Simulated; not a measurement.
Cell and atoms:

```
CELL_PARAMETERS angstrom
3.64972 0.00000 0.00000
0.00000 9.99920 0.00000
-0.91243 -3.36314 9.50952
ATOMIC_POSITIONS crystal
Zr 0.70425 0.51353 0.31699
Zr 0.82925 0.88853 0.81699
Zr 0.29575 0.48647 0.68301
Zr 0.17075 0.11147 0.18301
S 0.83708 0.43891 0.84831
S 0.71208 0.06391 0.34831
S 0.16292 0.56109 0.15169
S 0.28792 0.93609 0.65169
S 0.22382 0.36868 0.39527
S 0.34882 0.74368 0.89527
S 0.77618 0.63132 0.60473
S 0.65118 0.25632 0.10473
S 0.21281 0.71012 0.35124
S 0.33781 0.08512 0.85124
S 0.78719 0.28988 0.64876
S 0.66219 0.91488 0.14876
```

Before looking at a picture, describe the arrangement of atoms.

Formula: ZrS$_{3}$. Space group: P-1 (No. 2). Lattice: primitive triclinic. Counting shared atoms by their share gives 4 Zr, 12 S, or 16 atoms. Within bonding distance, the neighbour counts come to Zr 7 to 8 (mean 7.5) and S 3 to 4 (mean 3.2). Some metal-metal contacts may not be counted.

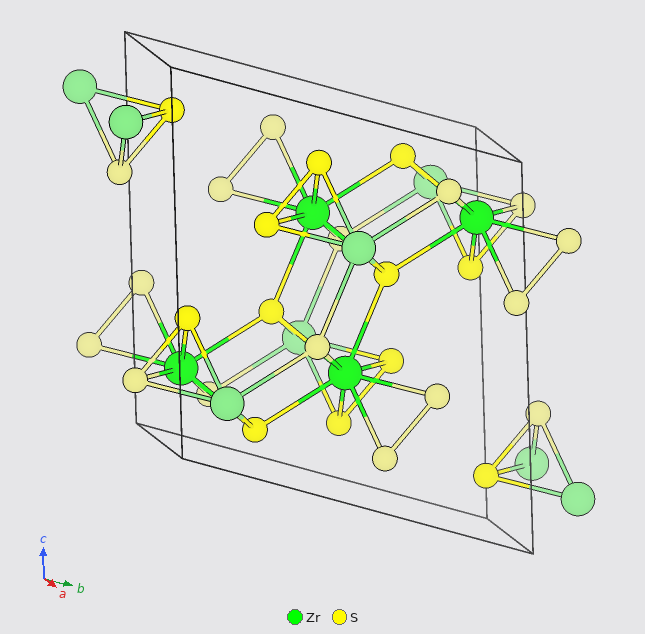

A ball-and-stick rendering, viewed slightly off an axis. The conventional unit cell is outlined; an atom on or near a face, edge or corner is repeated at each equivalent position. Every bond is drawn to its end, so some atoms lie outside the box, in fainter colours. Colours: zirconium green, sulfur yellow.

It goes back to a structure listed in the Materials Project. The cell was then strained or its atoms displaced on purpose. It was the input of a calculation with the program.

At this level of theory the run's own cell isn't at rest (forces up to 1.9 eV/Å), so its distances can differ from those at equilibrium, the more so the softer the solid.

Timing: the r2SCAN single point behind this (16 atoms in its input) took 1.7 min of wall time on 2 threads of Intel Xeon at 2.5 GHz (Skylake/Cascade Lake), with a peak memory of 1.8 GiB. Command: `dft run input.yaml --threads 2 --pin off --max-ram 5120MiB --backend cpu --events-out ev --progress --plain --runs-dir out`. The host was shared, so the time is rough. The program was a development build.
